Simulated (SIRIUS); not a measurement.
**MgO: 7 runs along one coordinate**

System: MgO (Fm-3m, 2 atoms in the cell).
Method: Kohn-Sham DFT of a periodic cell, PBEsol, dojo-sr-pbesol-0.4.1-standard, no spin polarisation (SIRIUS 7.12.0).

The 7 runs differ only in the geometry, by an even scaling of the cell at fixed fractional positions. The structure derives from a Materials Project entry.

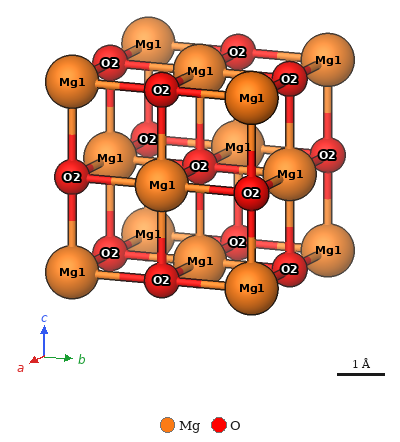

Figure 1. The structure of run 4 (ball-and-stick view of the cell 4 times as large as that of the calculation, set on its symmetry axes, seen slightly off an axis; atoms are numbered from 1 in the order of the input). An atom can appear more than once, as a periodic image.

## Input of run 4
```
{
  "control": {
    "processing_unit": "cpu",
    "verbosity": 2,
    "num_bands_to_print": 15,
    "print_forces": true,
    "print_stress": true
  },
  "parameters": {
    "electronic_structure_method": "pseudopotential",
    "xc_functionals": ["XC_GGA_X_PBE_SOL", "XC_GGA_C_PBE_SOL"],
    "gk_cutoff": 9.2,
    "pw_cutoff": 18.4,
    "ngridk": [11, 11, 11],
    "shiftk": [0, 0, 0],
    "smearing": "fermi_dirac",
    "smearing_width": 0.0018374661,
    "num_bands": 15,
    "num_mag_dims": 0,
    "num_dft_iter": 100,
    "energy_tol": 1e-08,
    "density_tol": 1e-06
  },
  "iterative_solver": {
    "type": "davidson",
    "min_tolerance": 1e-10
  },
  "mixer": {
    "type": "anderson",
    "beta": 0.7,
    "max_history": 8
  },
  "settings": {
    "tol_ne": 1e-10,
    "pseudo_grid_cutoff": 6.5
  },
  "unit_cell": {
    "lattice_vectors": [
      [0.0, 3.962758315162, 3.962758315162],
      [3.962758315162, 0.0, 3.962758315162],
      [3.962758315162, 3.962758315162, 0.0]
    ],
    "atom_coordinate_units": "lattice",
    "atom_types": ["Mg", "O"],
    "atom_files": {
      "Mg": "Mg.json",
      "O": "O.json"
    },
    "atoms": {
      "Mg": [
        [0.0, 0.0, 0.0]
      ],
      "O": [
        [0.5, 0.5, 0.5]
      ]
    }
  }
}
```

Command:
```bash
upf_to_json Mg.upf
upf_to_json O.upf
OMP_NUM_THREADS=1 sirius.scf --input=sirius.json --output=out.json --task=0
```

Lattice vectors (Å) and fractional positions of run 4:
```
   0.000000    2.097001    2.097001
   2.097001    0.000000    2.097001
   2.097001    2.097001    0.000000
Mg  0.000000  0.000000  0.000000
O   0.500000  0.500000  0.500000
```

Run 6 differs from it as follows:
```diff
-      [0.0, 3.962758315162, 3.962758315162],
-      [3.962758315162, 0.0, 3.962758315162],
-      [3.962758315162, 3.962758315162, 0.0]
+      [0.0, 4.014905852001, 4.014905852001],
+      [4.014905852001, 0.0, 4.014905852001],
+      [4.014905852001, 4.014905852001, 0.0]
```

## Results, with one run withheld

| run | volume per atom (Å³) | free energy per atom, from the lowest run given (meV) | pressure (GPa) | gap on the mesh (eV) |
| --- | --- | --- | --- | --- |
| 1 | 8.668 | 27.93 | 13.95 | 5.43 |
| 2 | 8.853 | 14.33 | 9.65 | 5.20 |
| 3 | 9.037 | 5.43 | 5.76 | 4.99 |
| 4 | 9.221 | 0.79 | 2.25 | 4.79 |
| 5 | 9.406 | 0.00 | −0.92 | 4.60 |
| 6 | 9.590 | ? | ? | ? |
| 7 | 9.775 | 8.50 | −6.39 | 4.24 |

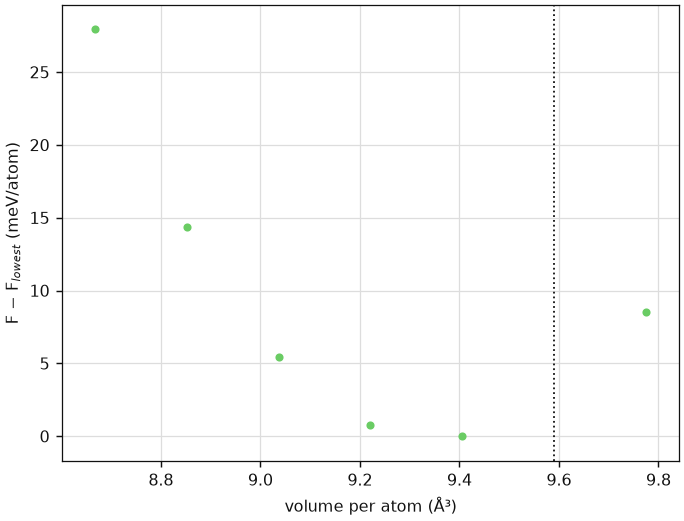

Figure 2. Free energy per atom of the runs given; the dotted line marks run 6.

Fit the runs given and predict run 6.

A cubic polynomial in V^(−2/3) (the Birch–Murnaghan form), fitted to the 6 runs given, misses them by at most 0.02 meV per atom. With x = V^(−2/3) − 0.22862 Å⁻², it reads F = 2.1615 + 1374.3 x + 2.0402e+05 x² + 4855.2 x³ (meV per atom). At run 6 it gives 2.65 meV per atom, and the run itself gives 2.68. The slope of the fit gives a pressure −dF/dV of −3.73 GPa there, and the run prints −3.79 GPa. The two needn't agree exactly: the fit is approximate, and the printed stress carries an error of its own. The fit has its minimum at 9.354 Å³ per atom, where V d²F/dV² gives 158 GPa: the bulk modulus at this level, since symmetry fixes the shape and the positions. The gap on the mesh goes, without turning, from 5.43 eV in run 1 to 4.24 eV in run 7; run 6 has 4.41 eV. These are gaps of this functional on this mesh, which can miss the band edges; they aren't the measured gap.

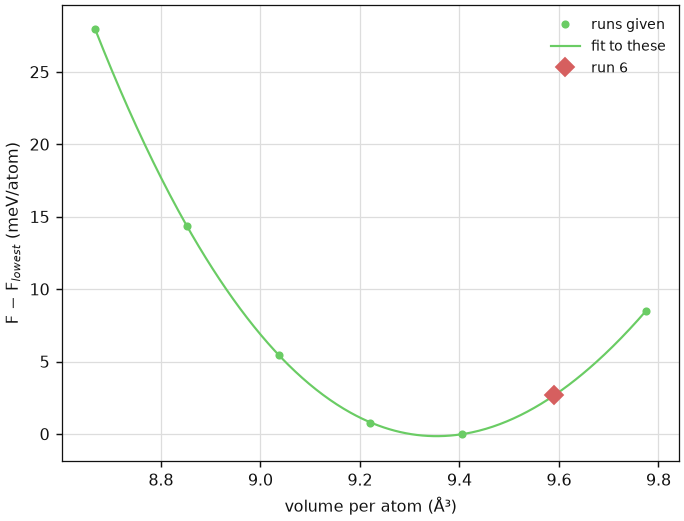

Figure 3. The fit and the withheld run.

## Some lines of the output (run 6)
```
[...]
[find] band gap (eV)                  :       4.41232500
[find] Efermi                         :       0.34171577
[find] Total energy                   :     -75.91194085 (Ha),    -151.82388170 (Ry)
[find] Free energy (E-TS)             :     -75.91194085 (Ha),    -151.82388170 (Ry)
[find] band gap (eV)                  :       4.41320186
[find] Efermi                         :       0.34172596
[find] band gap (eV)                  :       4.41353318
[find] Efermi                         :       0.34172735
[find] band gap (eV)                  :       4.41348463
[find] Efermi                         :       0.31973375
[find] band gap (eV)                  :       4.41347543
[find] Efermi                         :       0.38057870
[find] band gap (eV)                  :       4.41347965
[find] Efermi                         :       0.38057861
```

Time and hardware: 7 timed runs behind this (PBEsol single point; inputs of 2 atoms) needed 13 to 15 s of wall time each (median 14 s), on one thread of Intel Xeon 6975P-C (Granite Rapids). The hosts were shared, so the times are rough.
